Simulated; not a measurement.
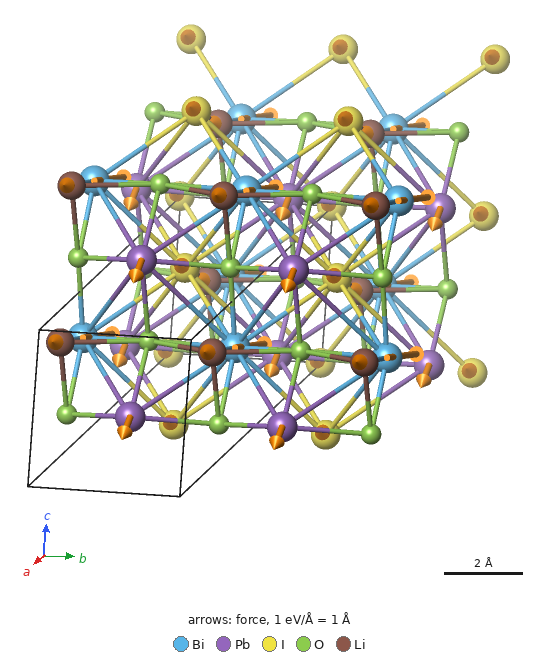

Starting geometry of solid LiBiPbIO2 (set up in Cm) (coarse preliminary run) with the computed forces as orange arrows. The picture is a ball-and-stick view of the conventional cell (2 times the calculation's cell), repeated 1 × 2 × 2 with one cell outlined, seen slightly off an axis. Lengths and directions refer to the drawn axes.

Case: 1 Li put on empty site 1 of 1 host cells, relaxed.

These are results of DFT PBE+D3(BJ), scalar-relativistic, plane waves, PAW, not measurements.

The input:
```yaml
crystal:
  lattice:
    - [-2.019370912, 2.019370912, 6.8296423402]
    - [2.019370912, -2.019370912, 6.8296423402]
    - [2.019370912, 2.019370912, -6.8296423402]
  atoms:
    - { symbol: Bi, position: [0.3358097596, 0.3358097596, 0.0] }
    - { symbol: Pb, position: [0.6589438828, 0.6589438828, 0.0] }
    - { symbol: I, position: [0.9920426272, 0.9920426272, 0.0] }
    - { symbol: O, position: [0.7566013652, 0.2566013652, 0.5] }
    - { symbol: O, position: [0.2566013652, 0.7566013652, 0.5] }
    - { symbol: Li, position: [0.1111111111, 0.1666666667, 0.9444444444] }
basis:
  ecutwfc: 420
kpoints:
  mp_grid: { grid: [6, 6, 6] }
hamiltonian:
  xc: pbe
  dispersion: d3bj
scf:
  occupations: { method: gaussian, width: 0.1 }
output:
  forces: true
  stress: true
  eigenvalues: true
relax:
  adjacent_minimum: "off"
  f_tol: 0.0325
  max_steps: 70
  cell: { stress_tol: 0.24 }
```

Command:
```bash
dft run input.yaml --threads 2 --pin off --max-ram 5120MiB --backend cpu --events-out ev --progress --plain --runs-dir out
```

Is this structure relaxed? If not, where do the atoms go?

Answer. It isn't relaxed: the largest force vector, on Bi1, is 3.36 eV/Å. The final displacements have little in common with the starting forces (cosine between the two patterns 0.07). Over 16 accepted moves (21 points after the start) the energy falls by 149 meV per atom. Largest force component: 3.4 eV/Å at the start, 0.0095 eV/Å at the end. Pressure: 9.75 GPa at the start and 0.00 GPa at the end. The line search rejected the trial steps at points 12, 17, 19 of the run, counted from 0. The SCF was repeated twice at an unchanged geometry on a basis and grid sized afresh for the cell, which shifted the energy by 15.2 meV per atom at most. The largest move relative to the cell is that of Li6, 1.15 Å roughly along [1 0 −3]. Largest moves by element: Li 1.15 Å, I 0.56 Å, Pb 0.49 Å, O 0.33 Å, Bi 0.25 Å. Cell: a 14.244 → 13.499 Å (−5.2 %), b 4.039 → 4.650 Å (+15.1 %), c 4.039 → 4.252 Å (+5.3 %), β 106.5° → 100.9°. Volume +17.6 %. Among the contacts that change: I3–Li6 4.499 → 2.743 Å, Pb2–I3 3.654 → 4.760 Å, O5–Li6 2.374 → 3.372 Å, Bi1–Li6 2.321 → 3.108 Å. New near contacts form: I3–Li6 (4.50 → 2.74 Å). Bond angles that change, for instance: Bi1–Li6–I3 169.1° → 106.8°, Bi1–O4–Li6 173.8° → 139.5°, Bi1–O4–Li6 62.6° → 95.6°. The space group stays Cm (No. 8). The run took 7.3 min on 2 threads of Arm Neoverse V1, on a shared host, peak memory 0.56 GiB.
